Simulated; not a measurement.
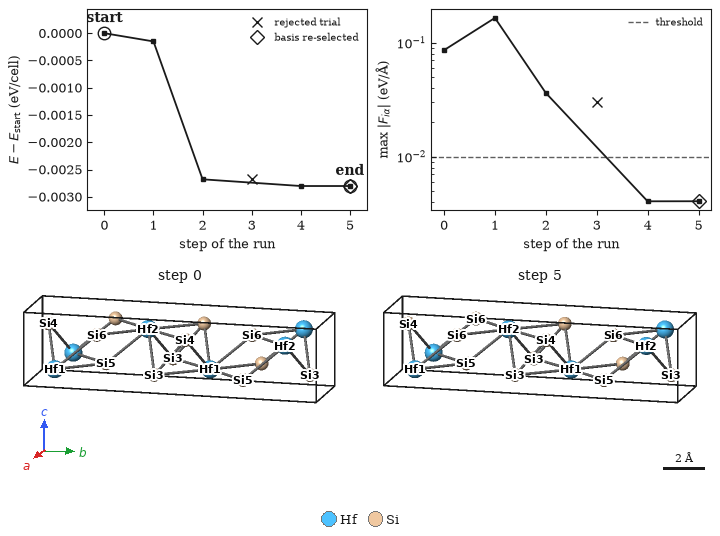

First and last geometry of a relaxation of a crystal of HfSi$_{2}$ (set up in Cmcm), with the history of the run. A ball-and-stick model of the conventional cell (2 times the calculation's cell), seen slightly off an axis. Lengths and directions refer to the drawn axes.

Case: volume × 1.03, shape and atoms relaxed.

Theory: DFT r2SCAN, scalar-relativistic, plane waves, PAW. (plane-wave cutoff 500 eV; k-point mesh 10 × 10 × 10; occupations gaussian; smearing width 0.1 eV; no spin polarisation; cell relaxed at fixed volume; force threshold 0.01 eV/Å; at most 30 steps)

### Read the history and describe the run.

It converged. The largest moves relative to the cell, 0.010 Å, are those of Hf1 and Hf2. Hf2 goes along −b. Largest moves by element: Hf 0.010 Å, Si 0.009 Å. The drawn cell changes at constant volume: a 3.692 → 3.687 Å (−0.1 %), b 14.732 → 14.804 Å (+0.5 %), c 3.678 → 3.666 Å (−0.3 %). Near-neighbour distances that change, for instance: Si3–Si4 2.415 → 2.404 Å, Hf1–Si3 2.981 → 2.989 Å. The space group stays Cmcm (No. 63). The energy falls by 2.8 meV per cell of the calculation in 3 accepted moves (5 points after the start). Largest force component: 0.086 eV/Å at the start, 0.0041 eV/Å at the end. The pressure goes from −3.96 to −3.69 GPa. The line search rejected the trial step at point 3 of the run, counted from 0. The SCF was repeated once at an unchanged geometry on a basis and grid sized afresh for the cell, which shifted the energy by less than 0.05 meV per cell of the calculation at most.

Timing: a run of the r2SCAN fixed-volume relaxation behind this (6 atoms in its input) took 5.6 min of wall time on 2 threads of Arm Neoverse V1, with a peak memory of 1.1 GiB. Launch command: `dft run input.yaml --threads 2 --pin off --max-ram 5120MiB --backend cpu --events-out ev --progress --plain --runs-dir out`. The host was shared, so the time is rough. The program was a development build.
